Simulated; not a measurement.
# Single-point calculation of TiIn$_{15}$Ga$_{16}$As$_{32}$ (part 2 of 2)

Continued. System: TiIn$_{15}$Ga$_{16}$As$_{32}$ (defect cell, 64 atoms in the cell). Method: DFT PBE, scalar-relativistic, plane waves, PAW, spin-polarised; cutoff 420 eV, 1×1×1 k-mesh, Gaussian smearing of 0.05 eV, collinear spins. The structure derives from a Materials Project entry.

Log, continued
```
--- Forces (eV/Å), atoms counted from 1 ---
  atom   1  Ti     0.00207950     0.00309657    -0.00040653
  atom   2  In    -0.00009663     0.00029050     0.00476414
  atom   3  In     0.00114937     0.00170219     0.00113724
  atom   4  In    -0.00170016     0.00817638    -0.00509992
  atom   5  In    -0.00332354     0.00099709     0.00181561
  atom   6  In     0.00782627     0.00131123     0.00643884
  atom   7  In     0.00015407    -0.00083760     0.00455507
  atom   8  In    -0.00298532     0.00140642     0.00026441
  atom   9  In    -0.00029800    -0.00082607     0.00525040
  atom  10  In     0.00147680    -0.00165149    -0.00038586
  atom  11  In     0.00267976    -0.00083241     0.00327744
  atom  12  In    -0.00892734     0.00306208     0.00343268
  atom  13  In     0.00233621    -0.00031581    -0.00034142
  atom  14  In    -0.00083196    -0.01036695    -0.00438991
  atom  15  In    -0.00059617     0.00095422     0.00235124
  atom  16  In    -0.00064413    -0.00051867    -0.00089134
  atom  17  Ga    -0.00226135     0.01635340    -0.00159663
  atom  18  Ga     0.01260687    -0.00392685     0.00005762
  atom  19  Ga     0.01253882     0.00236234    -0.00008068
  atom  20  Ga     0.00957708     0.00773170     0.00133012
  atom  21  Ga    -0.01665290    -0.00489658    -0.00078243
  atom  22  Ga    -0.00823485    -0.00198406     0.00002941
  atom  23  Ga     0.00110613    -0.01565565    -0.00074805
  atom  24  Ga    -0.01429879     0.00289968    -0.00077188
  atom  25  Ga    -0.00801582     0.00568338     0.00218109
  atom  26  Ga     0.00710551    -0.00575158     0.00083980
  atom  27  Ga     0.00012954     0.00805508     0.00090086
  atom  28  Ga     0.00248560     0.01698112    -0.00226680
  atom  29  Ga    -0.00787669    -0.00674268     0.00056950
  atom  30  Ga    -0.00204635    -0.01713355    -0.00189222
  atom  31  Ga     0.00797139    -0.00222385     0.00064398
  atom  32  Ga    -0.00131733     0.00788593    -0.00175965
  atom  33  As    -0.02281326     0.00134003     0.01991284
  atom  34  As     0.00221533    -0.00141645     0.00154733
  atom  35  As     0.02332162    -0.00022608     0.01863655
  atom  36  As    -0.00126697    -0.00571849    -0.00389306
  atom  37  As     0.00573634    -0.00356785    -0.00059208
  atom  38  As    -0.00604398    -0.00136447     0.00193626
  atom  39  As     0.00519596    -0.00148768    -0.00083740
  atom  40  As     0.00414409    -0.00123084     0.00550763
  atom  41  As    -0.00194782    -0.00155132     0.00642725
  atom  42  As    -0.00079614    -0.00304047    -0.00292162
  atom  43  As     0.00390556     0.00397356    -0.00103591
  atom  44  As    -0.00232181    -0.00151816    -0.00055331
  atom  45  As     0.00264535    -0.00365431    -0.00281466
  atom  46  As    -0.00575540     0.00104690    -0.00216669
  atom  47  As    -0.00562663     0.00644147    -0.00080265
  atom  48  As     0.00503029     0.00111362    -0.00399228
  atom  49  As     0.00100254    -0.00065357    -0.00189460
  atom  50  As    -0.00072313     0.00326475    -0.00098877
  atom  51  As    -0.00076210     0.00386780     0.00374754
  atom  52  As     0.00010280    -0.02485812    -0.01625367
  atom  53  As     0.00378588    -0.00545896    -0.00518690
  atom  54  As     0.00500627    -0.00626775    -0.00409483
  atom  55  As    -0.00050604    -0.00062120    -0.00177843
  atom  56  As    -0.00720537    -0.00292054    -0.00416077
  atom  57  As    -0.00563989     0.00549225    -0.00092552
  atom  58  As    -0.00266599    -0.00477906    -0.00258700
  atom  59  As     0.00708658     0.00741318     0.00011997
  atom  60  As     0.00064879    -0.00174283     0.00084368
  atom  61  As     0.00178315     0.02755163    -0.01950786
  atom  62  As    -0.00188892    -0.00306962     0.00098543
  atom  63  As     0.00261140     0.00679973     0.00127356
  atom  64  As     0.00062600    -0.00844288    -0.00237639
  max |Σ_I F_I| component: 2.27e-7 eV/Å
--- Band table (eV) ---
  k-point 0 ↑: bands = ["-50.1950", "-27.7639", "-27.7635", "-27.7634", "-27.7632", "-27.7574", "-27.7570", "-27.7569", "-27.7568", "-27.7546", ... 261 levels left out ..., "-7.0448", "-7.0419", "-7.0407", "-7.0227", "-7.0226", "-7.0141", "-7.0141", "-7.0125", "-7.0121", "-7.0118", "-7.0099", "-7.0033", "-7.0015", "-6.9959", "-6.9956", "-6.9943", "-6.9920", "-6.9907", "-6.9903", "-6.9875", "-6.9872", "-6.9853", "-6.9819", "-6.9818", "-6.9817", "-6.9814", "-6.9796", "-6.9758", "-6.9725",
      "-6.9701", "-6.9692", "-6.9561", "-6.9413", "-6.9390", "-6.9381", "-6.9372", "-6.9327", "-6.9303", "-6.9262", "-6.9253", "-6.9245", "-6.9208", "-6.9204", "-6.9183", "-6.9142", "-6.9089", "-6.9018", "-6.8975", "-4.6294", "-4.0166", "-3.7241", "-3.7188", "-3.7185", "-3.7157", "-3.7082", "-3.7013", "-3.7009", "-3.6954", "-3.6243", "-3.3393", "-3.3391", "-3.2507", "-3.2506", "-3.2503", "-3.2380", "-3.1932", "-3.1362", "-2.8331", "-2.8330",
      "-2.8241", "-2.8113", "-2.8100", "-2.8018", "-2.8017", "-2.7723", "-2.6620", "-2.6619", "-2.6366", "-2.6146", "-2.6145", "0.7155", "0.8050", "1.1882", "1.1886", "1.2343", "1.4469", "1.4790", "1.4791", "1.4859", "1.5033", "1.5038", "1.5119", "1.5163", "1.5510", "1.6156", "1.7740", "1.8255", "1.8260", "2.0157", "2.4228", "2.5423", "2.8252", "2.8253", "2.8911", "2.8963", "2.9184", "2.9219", "2.9220", "3.2921",
      "3.3152", "3.8917", "4.0255", "4.0476", "4.0607", "4.0608", "4.0660", "4.1032", "4.1034", "4.1957", "4.2456", "4.2765", "4.3295", "4.4435", "4.4435", "4.5139", "4.5740", "4.5741", "4.8229", "4.8956", "4.8959", "4.9547", "4.9548", "5.0076", "5.0078", "5.0206", "5.0615", "5.0667", "5.0668", "5.0908", "5.0915", "5.1646", "5.4132", "5.4249", "5.4250", "5.4376", "5.4702", "5.4942", "5.4949", "5.5230",
      "5.5233", "5.5700", "5.7989", "5.8804", "5.9106", "5.9281", "5.9459", "5.9774", "5.9775", "6.0989", "6.1526", "6.1540", "6.1543", "6.1934", "6.2269", "6.2271", "6.2713", "6.2717", "6.2804", "6.2943", "6.3672", "6.3680", "6.5201", "6.5206", "6.9973", "7.0602", "7.1190", "7.1200", "7.8054", "7.8061", "7.8327", "7.8749", "8.1778", "8.4385", "8.4646", "8.5947", "8.5953", "9.0007", "9.0020", "9.0307",
      "9.0556", "9.2048", "9.2609", "9.2609", "9.3092", "9.3632", "9.4596", "9.8838", "9.9647", "9.9668", "9.9685"]
  k-point 0 ↓: bands = ["-50.1947", "-27.7638", "-27.7634", "-27.7634", "-27.7632", "-27.7574", "-27.7570", "-27.7569", "-27.7568", "-27.7546", ... 261 levels left out ..., "-7.0448", "-7.0419", "-7.0407", "-7.0226", "-7.0226", "-7.0141", "-7.0141", "-7.0124", "-7.0121", "-7.0118", "-7.0099", "-7.0033", "-7.0015", "-6.9959", "-6.9956", "-6.9943", "-6.9920", "-6.9907", "-6.9903", "-6.9875", "-6.9872", "-6.9853", "-6.9819", "-6.9818", "-6.9817", "-6.9814", "-6.9796", "-6.9758", "-6.9725",
      "-6.9701", "-6.9692", "-6.9561", "-6.9413", "-6.9390", "-6.9381", "-6.9371", "-6.9327", "-6.9303", "-6.9262", "-6.9253", "-6.9245", "-6.9208", "-6.9204", "-6.9183", "-6.9142", "-6.9089", "-6.9018", "-6.8975", "-4.6294", "-4.0166", "-3.7240", "-3.7188", "-3.7184", "-3.7157", "-3.7081", "-3.7013", "-3.7009", "-3.6953", "-3.6242", "-3.3392", "-3.3390", "-3.2506", "-3.2506", "-3.2502", "-3.2380", "-3.1932", "-3.1361", "-2.8330", "-2.8330",
      "-2.8240", "-2.8112", "-2.8099", "-2.8017", "-2.8016", "-2.7722", "-2.6619", "-2.6619", "-2.6366", "-2.6145", "-2.6144", "0.7155", "0.8051", "1.1882", "1.1886", "1.2343", "1.4469", "1.4790", "1.4791", "1.4860", "1.5034", "1.5038", "1.5120", "1.5164", "1.5511", "1.6157", "1.7740", "1.8255", "1.8260", "2.0157", "2.4228", "2.5423", "2.8253", "2.8254", "2.8911", "2.8963", "2.9185", "2.9219", "2.9220", "3.2921",
      "3.3152", "3.8918", "4.0256", "4.0477", "4.0608", "4.0609", "4.0661", "4.1032", "4.1034", "4.1957", "4.2456", "4.2766", "4.3295", "4.4435", "4.4435", "4.5139", "4.5740", "4.5741", "4.8230", "4.8957", "4.8960", "4.9547", "4.9548", "5.0077", "5.0079", "5.0206", "5.0616", "5.0667", "5.0668", "5.0909", "5.0916", "5.1647", "5.4133", "5.4250", "5.4250", "5.4377", "5.4703", "5.4943", "5.4950", "5.5231",
      "5.5233", "5.5701", "5.7990", "5.8805", "5.9107", "5.9282", "5.9459", "5.9774", "5.9775", "6.0990", "6.1526", "6.1541", "6.1544", "6.1935", "6.2269", "6.2272", "6.2714", "6.2717", "6.2804", "6.2944", "6.3673", "6.3680", "6.5202", "6.5207", "6.9973", "7.0602", "7.1191", "7.1201", "7.8054", "7.8061", "7.8329", "7.8750", "8.1779", "8.4385", "8.4647", "8.5948", "8.5954", "9.0008", "9.0020", "9.0307",
      "9.0556", "9.2048", "9.2609", "9.2609", "9.3092", "9.3632", "9.4597", "9.8838", "9.9647", "9.9668", "9.9686"]
--- Löwdin populations: 64 sites ---
  site symbol       q [e]    m [muB]
     0     Ti     11.1437     0.0002
     1     In     12.7344     0.0000
     2     In     12.7288    -0.0000
     3     In     12.7339    -0.0000
     4     In     12.7290    -0.0000
     5     In     12.7335    -0.0000
     6     In     12.7323     0.0000
     7     In     12.7207    -0.0000
     8     In     12.7323     0.0000
     9     In     12.7208    -0.0000
    10     In     12.7290    -0.0000
    11     In     12.7336    -0.0000
    12     In     12.7288    -0.0000
    13     In     12.7335    -0.0000
    14     In     12.7237    -0.0000
    15     In     12.7344     0.0000
    16     Ga     12.9307    -0.0000
    17     Ga     12.9307    -0.0000
    18     Ga     12.9306    -0.0000
    19     Ga     12.9265    -0.0000
    20     Ga     12.9307    -0.0000
    21     Ga     12.9266    -0.0000
    22     Ga     12.9306    -0.0000
    23     Ga     12.9306    -0.0000
    24     Ga     12.9265    -0.0000
    25     Ga     12.9265    -0.0000
    26     Ga     12.9264    -0.0000
    27     Ga     12.9307    -0.0000
    28     Ga     12.9265    -0.0000
    29     Ga     12.9306    -0.0000
    30     Ga     12.9265    -0.0000
    31     Ga     12.9264    -0.0000
    32     As     15.2537     0.0000
    33     As     15.1340     0.0001
    34     As     15.2538     0.0000
    35     As     15.1394     0.0001
    36     As     15.1361     0.0001
    37     As     15.1340     0.0001
    38     As     15.1362     0.0001
    39     As     15.1343     0.0001
    40     As     15.1343     0.0001
    41     As     15.1362     0.0001
    42     As     15.1340     0.0001
    43     As     15.1362     0.0001
    44     As     15.1394     0.0001
    45     As     15.1329     0.0000
    46     As     15.1340     0.0001
    47     As     15.1329     0.0000
    48     As     15.1344     0.0001
    49     As     15.1343     0.0001
    50     As     15.1329     0.0000
    51     As     15.2538     0.0000
    52     As     15.1363     0.0001
    53     As     15.1341     0.0001
    54     As     15.1364     0.0001
    55     As     15.1342     0.0001
    56     As     15.1341     0.0001
    57     As     15.1364     0.0001
    58     As     15.1341     0.0001
    59     As     15.1364     0.0001
    60     As     15.2536     0.0000
    61     As     15.1329     0.0000
    62     As     15.1397     0.0001
    63     As     15.1395     0.0001
  spilling = 0.001392 (of n_electrons = 895.000000)
--- Band densities, each state counted as filled ---
  window                                       electrons  max residual (eV)  cut levels
  e_range: [-0.25, 0.25]             4.000000 + 4.000000             4.7e-6           0
  e_range: [-1.2, 0]               22.000000 + 22.000000             4.8e-6           0
  e_range: [0, 1.2]                  5.000000 + 5.000000             5.5e-6           0
  e_range: [-0.18, 0.01]             4.000000 + 4.000000             4.7e-6           0
  e_range: [0.63, 0.76]              4.000000 + 4.000000             5.5e-6           0
  e_range: [-1.38, -0.59]          22.000000 + 22.000000             4.8e-6           0
  e_range: [1, 1.06]                 1.000000 + 1.000000             2.2e-6           0
```

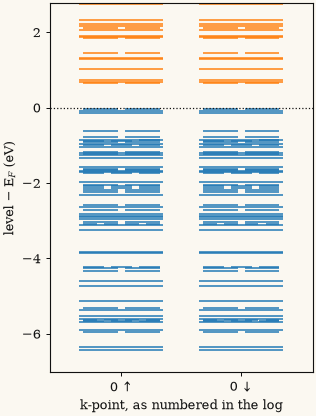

Fig. 1: Kohn–Sham levels near the Fermi level (dotted) at the few k-points that the log prints; levels within 0.02 eV of each other stand side by side. The system is metallic on the full mesh.

Key numbers

```tsv
quantity	value
outcome	converged
electrons treated	895
free energy	−302407.0157 eV
Fermi energy	7.144 eV
gap on the k-point mesh	none (metallic)
net moment of the cell	0.00 μB
integrated absolute moment	0.00 μB
largest force (length of the vector)	0.034 eV/Å
wall time	2.6 min (CPU time 20 min)
peak memory	7.2 GiB
```

Warnings of the run: no lower state was ruled out. The k-point mesh may be coarse for a cell of this size, so the results may not be converged.

Hardware: 8 threads of Arm Neoverse V2. The host was shared with other jobs. The program was a development build.
